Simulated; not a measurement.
## Electronic structure of WO3 in real space

```cif
data_structure
_symmetry_space_group_name_H-M 'P 1'
_symmetry_Int_Tables_number 1
_cell_length_a 3.8062
_cell_length_b 3.8062
_cell_length_c 3.8062
_cell_angle_alpha 90.000
_cell_angle_beta 90.000
_cell_angle_gamma 90.000
_cell_volume 55.14
loop_
_atom_site_label
_atom_site_type_symbol
_atom_site_fract_x
_atom_site_fract_y
_atom_site_fract_z
_atom_site_occupancy
W1 W 0.00000 0.00000 0.00000 1
O1 O 0.50000 0.00000 0.00000 1
O2 O 0.00000 0.50000 0.00000 1
O3 O 0.00000 0.00000 0.50000 1
```

Space group Pm-3m; a structure from a database of computed crystals, not necessarily the ambient phase; computed pressure about 4 GPa in this cell.

Method: Kohn-Sham DFT of a periodic cell, PBE, built-in PAW.

In a PAW calculation such maps are meaningful between the atoms, not at the nuclei.

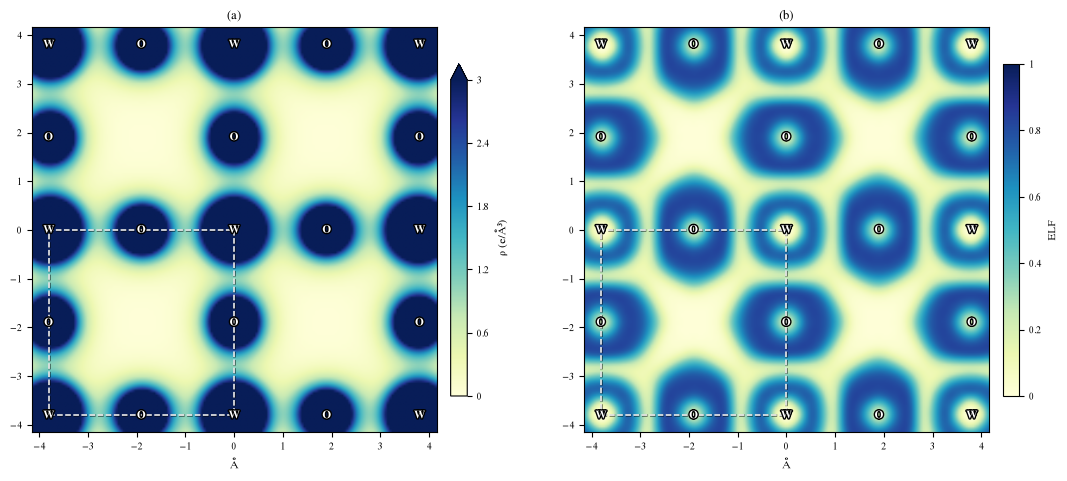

Figure 1. (a) valence electron density; (b) ELF on the (100) plane of the conventional cell.

Interpret the plot.

Answer.
- Atoms in the plane: W and O.
- W–O (1.90 Å): ρ at the midpoint is about 1.1 e/Å³; the ELF peaks at about 0.80 in the valence shell of O, 0.5 Å from its nucleus, and drops to about 0.25 between the two atoms.
- Between the atoms the lowest density in this plane is 0.02 e/Å³.
- The features right at W lie inside the PAW spheres, where the map follows smoothed inner orbitals and isn't to be read closely.

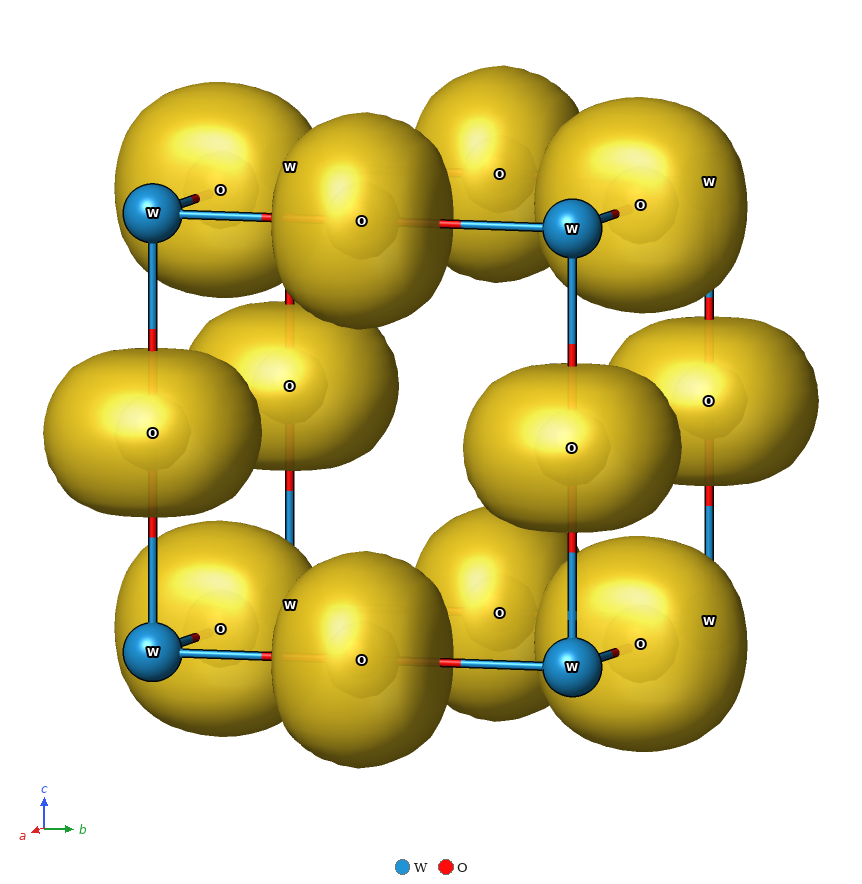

Figure 2. Isosurface of the ELF at 0.65 (yellow), seen slightly off an axis. Core shells and regions of very low density are left out. Sticks mark near contacts.

Where are the electrons localised?

Answer. The surface consists of three regions wrapped around O (the valence shell of each), counted in one cell of 4 atoms. Regions shared between cells count once.

Does the calculation give a band gap?

Answer. It is gapped, with a Kohn–Sham gap of 0.71 eV on the k-point mesh, an upper bound to the gap of this method.

A run of the PBE single point behind this (4 atoms in its input) needed 1.3 s on one thread of Intel Xeon at 2.3 GHz, with a peak memory of 0.34 GiB. Command: `dft run input.yaml --threads 1 --pin off --max-ram 3584MiB --backend cpu --events-out ev --progress --plain --runs-dir out`. The host was shared, and the program was a development build.
